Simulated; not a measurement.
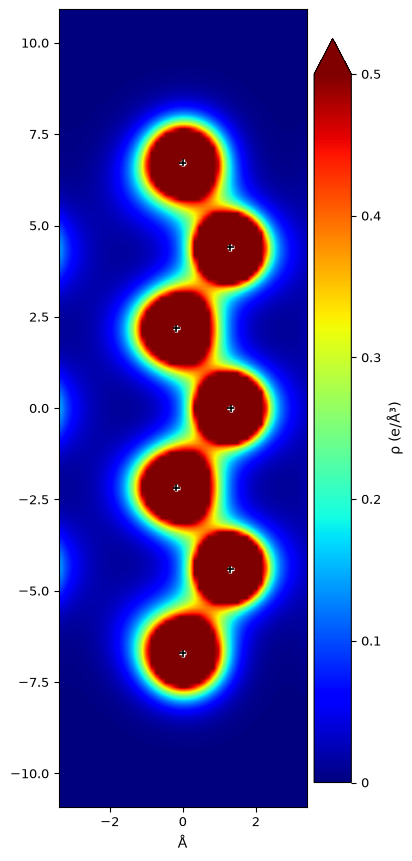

The valence pseudo-density on a plane through atoms (crosses mark nuclei in the plane).

Level of theory: DFT PBEsol, scalar-relativistic, plane waves, PAW.

Candidates:
A. SiC, a = 3.08 Å, b = 3.08 Å, c = 10.08 Å, α = 90.00°, β = 90.00°, γ = 120.00°. Space group P6₃mc; a cell that goes back to a database of computed crystals (as listed there, or changed since), not necessarily the ambient phase.
B. InAs (slab), a = 4.30 Å, b = 6.09 Å, c = 27.91 Å, α = 90.00°, β = 90.00°, γ = 90.00°. 

Which system is this?

Answer. Candidate B: InAs on the (100) plane of the calculation cell, a cut from vacuum to vacuum, which holds As and In. In–As (2.65 Å): ρ is about 0.39 e/Å³ halfway.

Timing: of two timed runs behind this, the shorter took 11 s of wall time and the longer 18 min, on 2 to 4 threads of Arm Neoverse V1 or Intel Xeon at 2.6 GHz (Ice Lake). Shared hosts; development build.
